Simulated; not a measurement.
Start from this file.

```cif
data_structure
_symmetry_space_group_name_H-M 'P 1'
_symmetry_Int_Tables_number 1
_cell_length_a 6.5122
_cell_length_b 3.6317
_cell_length_c 4.9935
_cell_angle_alpha 90.000
_cell_angle_beta 90.000
_cell_angle_gamma 90.000
_cell_volume 118.10
loop_
_atom_site_label
_atom_site_type_symbol
_atom_site_fract_x
_atom_site_fract_y
_atom_site_fract_z
_atom_site_occupancy
Ti1 Ti 0.67568 0.25000 0.37178 1
Ti2 Ti 0.32432 0.75000 0.62822 1
Ti3 Ti 0.82432 0.75000 0.87178 1
Ti4 Ti 0.17568 0.25000 0.12822 1
Si1 Si 0.54393 0.25000 0.85540 1
Si2 Si 0.45607 0.75000 0.14460 1
Si3 Si 0.95607 0.75000 0.35540 1
Si4 Si 0.04393 0.25000 0.64460 1
```

Before looking at a picture, describe the arrangement of atoms.

Answer. It has the composition TiSi. It belongs to space group Pnma (No. 62) and has a primitive orthorhombic lattice. The cell comprises 4 formula units: 4 Ti, 4 Si. Around each Ti lie seven Si at 2.56 to 2.76 Å. Around each Si lie seven Ti and two Si (2.56 to 2.76 Å to Ti, 2.39 Å to Si). Some metal-metal contacts may not be counted. The bonds build a three-dimensional framework.

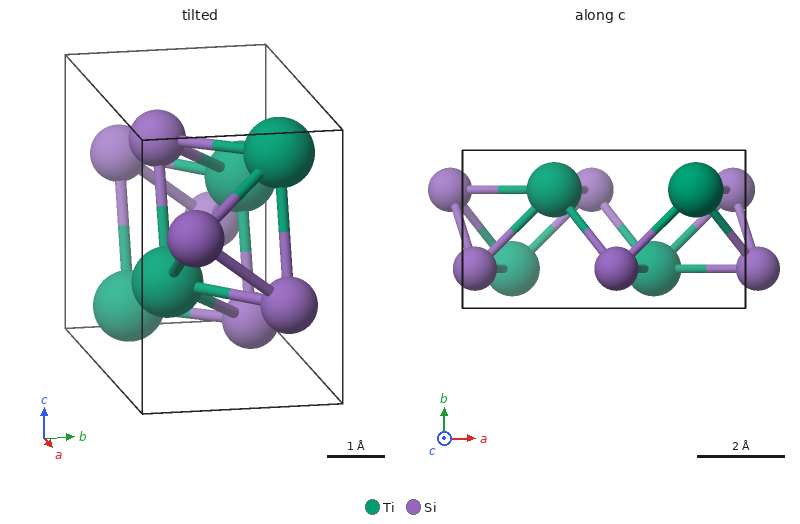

The structure above is drawn in ball-and-stick style and viewed slightly off an axis and along the c axis. One conventional unit cell is framed, with atoms on its boundary repeated.

The cell started as a structure listed in the Materials Project. Earlier steps of the study may have refined or changed the cell and positions. It went into a calculation with the program.

Timing: a run of the r2SCAN single point behind this (8 atoms in its input) took 20 s of wall time on one thread of Intel Xeon Platinum 8488C (Sapphire Rapids), with a peak memory of 0.73 GiB. Launch command: `dft run input.yaml --threads 1 --pin off --max-ram 3072MiB --backend cpu --events-out ev --progress --plain --runs-dir out`. The host was shared, so the time is rough. The program was a development build.
